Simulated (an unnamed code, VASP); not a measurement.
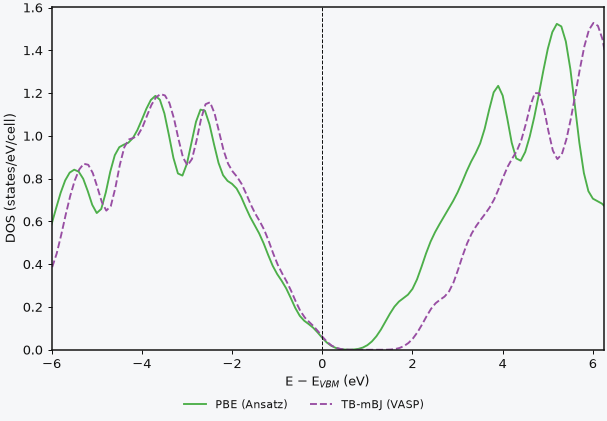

Total densities of states of zincblende BP, space group F-43m, 2 atoms in the primitive cell (cubic a = 4.538 Å), by two methods on the same cell. The DOS curves are built from the levels of the k mesh with Gaussians 0.55 eV wide, which also blur the band edges; ripples of that width can come from the mesh. Each is counted from its own valence-band top.

### How do the methods compare?

PBE (unnamed code) gives a gap of 1.24 eV and TB-mBJ (VASP) gives a gap of 2.08 eV.

Settings. PBE (unnamed code): unnamed-code PAW polarizable, no spin polarisation, no spin-orbit coupling, 10×10×10 k mesh, 420 eV cutoff, Fermi-Dirac smearing of 0.05 eV (unnamed code). TB-mBJ (VASP): VASP PAW PBE potentials, release 64 (P, B), no spin polarisation, no spin-orbit coupling, 10×10×10 k mesh, 520 eV cutoff, Fermi-Dirac smearing of 0.05 eV (VASP).

Gaps are the smallest over all k points computed. The two runs differ in program as well. LDA, GGA and most meta-GGA functionals understate gaps. TB-mBJ (VASP): the PAW data sets were made with another functional. TB-mBJ (VASP): this is a model potential built to give gaps, with no total energy.

Run times:

|  | unnamed code | VASP |
| --- | --- | --- |
| wall time | 2.1 s | not given |
| run on | 2 threads | 1 core |
| processor | Intel Xeon Platinum 8259CL (Skylake/Cascade Lake) | AMD EPYC 7R13 (Zen 3) |
| launch command | `dft run input.yaml --threads 2 --pin off --max-ram 5120MiB --backend cpu --events-out ev --progress --plain --runs-dir out` | `mpirun -np 1 vasp_std > vasp.out` |

Each run was timed once on a shared host, so it is rough. A run may also have computed things that aren't shown. The unnamed code was a development build.
